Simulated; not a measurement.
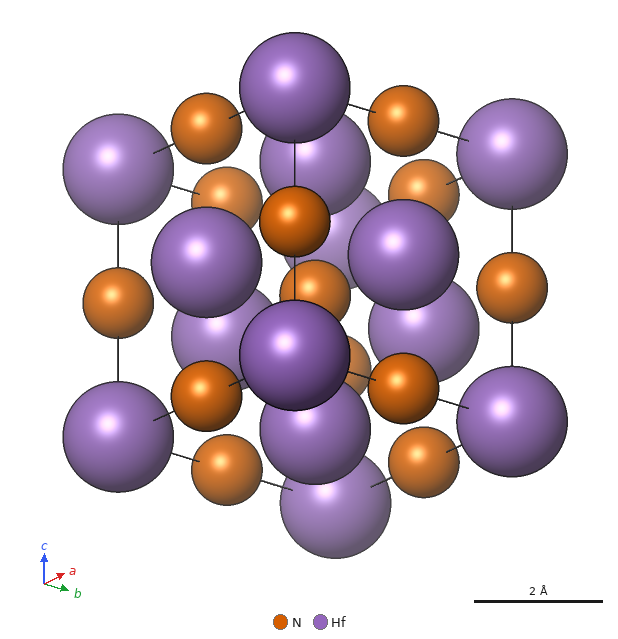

An orthographic spheres-only view of the structure, from a general direction. The drawn cell (a repeat of the simulation cell) is drawn as a box.

What is this?

The stoichiometry is HfN. Strictly the space group is I4/mmm (No. 139, within 0.01 Å). It is a distorted form of a face-centred cubic structure, space group Fm-3m (No. 225) within 0.25 Å: rock salt (NaCl type). Content of the cell: 4 Hf, 4 N (Z = 4). Each N has six Hf in an octahedral arrangement at about 2.2 to 2.3 Å. The neighbours of Hf are twelve Hf and six N (about 3.1 Å to Hf, 2.2 to 2.3 Å to N).

The cell started as a structure as deposited in the Crystallography Open Database. The cell was then strained or its atoms displaced on purpose. An electronic-structure calculation with the program was run on it.

At this level of theory the run's own cell isn't at rest (compressed, at 22 GPa), so its distances can differ from those at equilibrium, the more so the softer the solid.

Timing: the r2SCAN single point behind this (2 atoms in its input) took 52 s of wall time on one thread of Intel Xeon at 2.5 GHz (Skylake/Cascade Lake), with a peak memory of 0.58 GiB. The host was shared with other jobs. The program was a development build.
